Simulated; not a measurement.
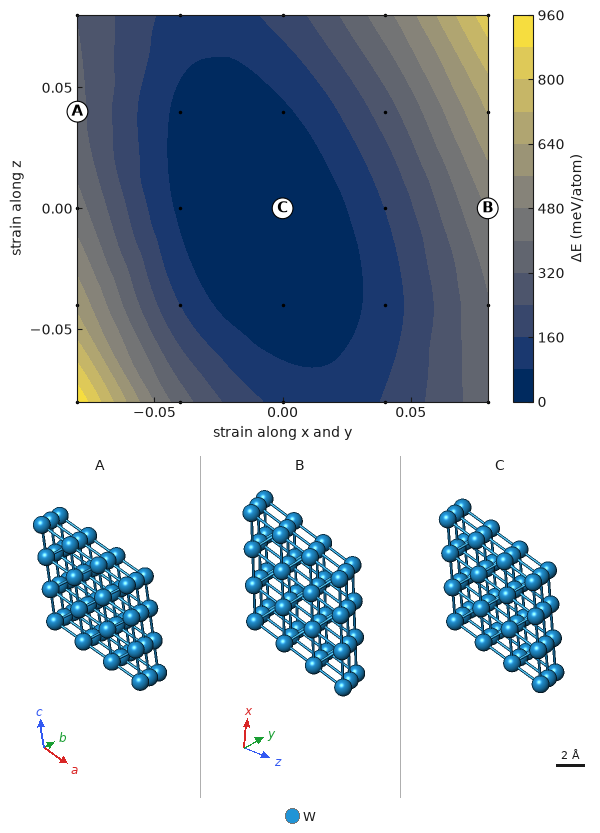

Energy scan for a crystal of W (Im-3m), in which the cell is strained equally along x and y and separately along z, with the atoms kept at their fractional coordinates. x, y and z are the Cartesian axes of the input. The map is interpolated between the computed points (dots). The lettered frames are marked on it. Style: ball-and-stick. Shown: the cell of the calculation, repeated 3 × 2 × 3 with one cell outlined, slightly off an axis.

Method: DFT r2SCAN, scalar-relativistic, plane waves, PAW. Settings: plane-wave cutoff 500 eV; k-point mesh 14 × 14 × 14; occupations gaussian; smearing width 0.15 eV; no spin polarisation. Energies (free energies at the smearing named) are counted from the cell as listed in its source, which wasn't relaxed.

> Describe the energy landscape.

In pairs of (strain along x and y; strain along z): the lowest computed point lies at (0.000, 0.000) (0 meV/atom), the highest at (−0.080, −0.080) (940 meV/atom). The valley is tilted: raising the in-plane strain is made harder by raising the strain along z. Over the ranges scanned the energy rises more along the first axis, the in-plane strain. The pressure runs from −47.4 GPa at (0.080, 0.080) to 114.2 GPa at (−0.080, −0.080). The frames lie at A (−0.080, 0.040): 343 meV/atom, B (0.080, 0.000): 486 meV/atom, C (0.000, 0.000): 0 meV/atom.

Timing: 25 of the runs behind this (r2SCAN single point) took 4.5 to 13 s of wall time each (median 9.7 s), on one thread of Intel Xeon at 2.5 GHz (Skylake/Cascade Lake). Launch command: `dft run input.yaml --threads 1 --pin off --max-ram 2560MiB --backend cpu --events-out ev --progress --plain --runs-dir out`. The hosts were shared with other jobs. The program was a development build.
